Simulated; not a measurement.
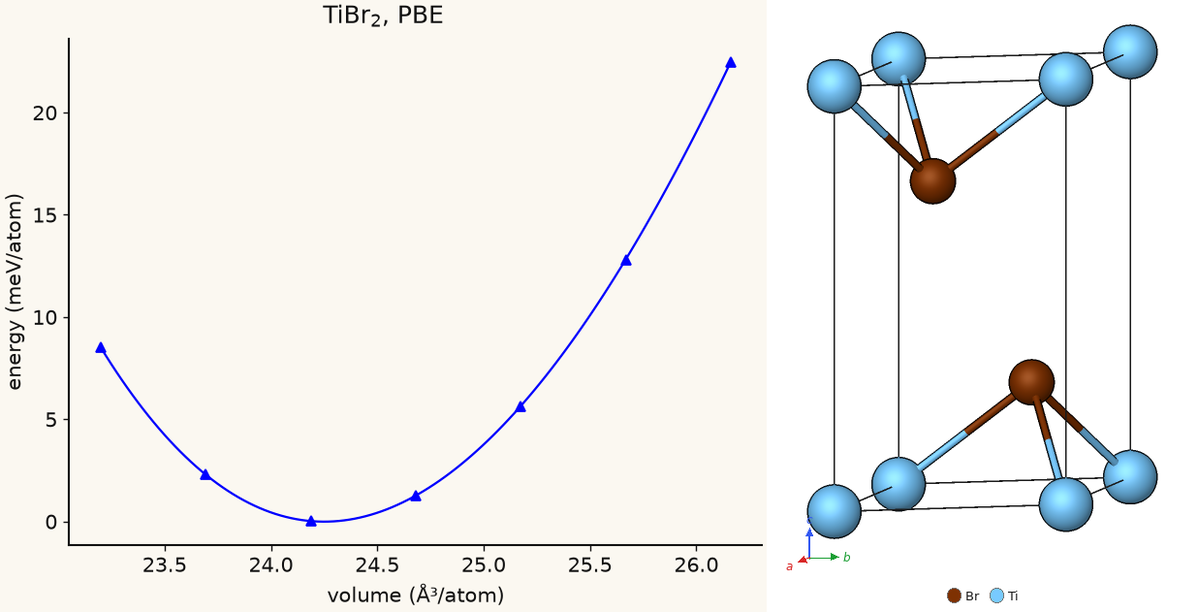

The picture above shows the energy against volume for TiBr₂, space group P-3m1 (No. 164). The conventional cell is drawn beside the plot.

Starting cell:
```
Br Ti
1.0
     3.62900    0.00000    0.00000
    -1.81450    3.14281    0.00000
     0.00000    0.00000    6.49200
Br Ti
2 1
Direct
  0.66667 0.33333 0.75000
  0.33333 0.66667 0.25000
  0.00000 0.00000 0.00000
```

How it was computed, with an electronic-structure code: plane-wave DFT, no spin polarisation; energies at scaled volumes of the given cell, shape and fractions fixed, counted from the fit's minimum, third-order Birch-Murnaghan fit. Level: PBE.

```tsv
setting	value
k mesh	8×8×4
occupations	Fermi–Dirac
smearing width	0.05 eV
potentials	built-in PAW
wave cutoff	420 eV
density cutoff	1680 eV
```

This calculation gives: equilibrium volume 24.25 Å³/atom and bulk modulus 55.2 GPa.

Now Br is replaced by S on all its sites, which gives TiS₂ in the same structure. The second calculation uses k mesh 9×9×5. How do these quantities change?

The equilibrium volume falls from 24.25 to 19.22 Å³/atom (−21 %) and the bulk modulus rises from 55.2 to 95.6 GPa (+73 %).

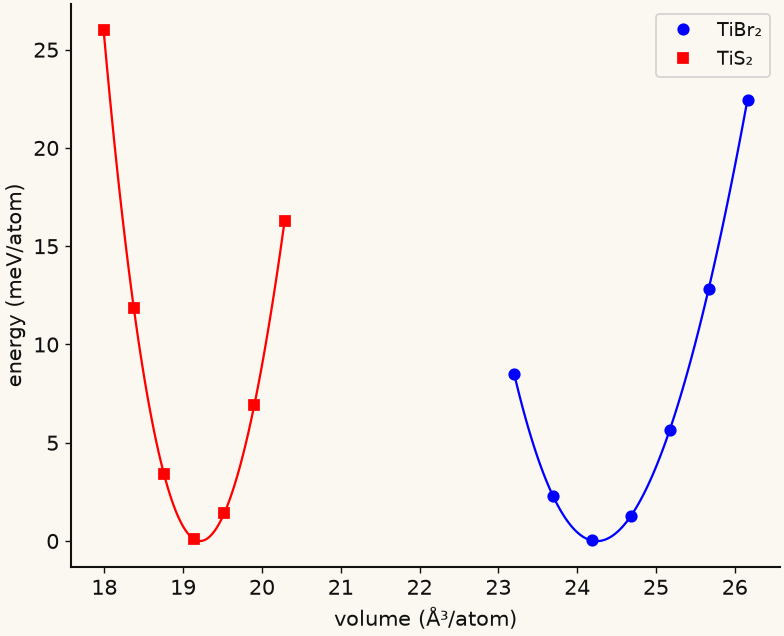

The two results together.

For both, limits of the calculation: the atomic fractions, and in a volume scan the shape, are frozen while scaling, which makes layered, chain and framework solids too stiff.

V0 and the bulk modulus come from third-order Birch–Murnaghan fits.

Timing: of two timed runs behind this (PBE equation of state; inputs of 3 atoms), the shorter needed 12 s of wall time and the longer 21 s, on 1 to 2 threads of Arm Neoverse N1 or Intel Xeon at 2.3 GHz. The hosts were shared, so the times are rough. The program was a development build.
